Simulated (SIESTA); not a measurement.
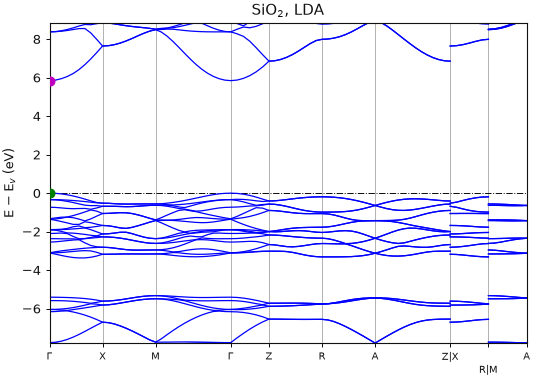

Write a caption that states what the plot shows.

Band structure of SiO2, space group P4_32_12 (No. 96), 12 atoms in the cell (a = 4.976 Å, c = 6.901 Å (tetragonal axes)). Level of theory: LDA, PseudoDojo 0.4 standard (LDA files), DZP (energy shift 0.003 Ry) basis, no spin polarisation, no spin-orbit coupling, 6×6×4 k mesh, Fermi-Dirac smearing of 0.05 eV; code SIESTA 5.4.2. Energies are counted from the top of the valence band.

The material is gapped. The gap along this path is 5.84 eV and direct: both edges lie at Γ. The top valence level at Γ is a single band, not degenerate (spin aside). The direct gaps are 7.26 eV at Z, 8.16 eV at X and 5.84 eV at Γ.

The basis of atomic orbitals isn't converged, which shifts gaps and empty levels. LDA, GGA and most meta-GGA functionals understate gaps. The usual form of SiO2 is α-quartz.

Time and hardware: a run of the LDA band structure behind this (12 atoms in its input) took 9.8 min (wall time) on one thread of Intel Xeon at 2.5 GHz (Skylake/Cascade Lake). The command was `siesta SiO2.fdf > SiO2.out 2>&1`. The host was shared with other jobs.
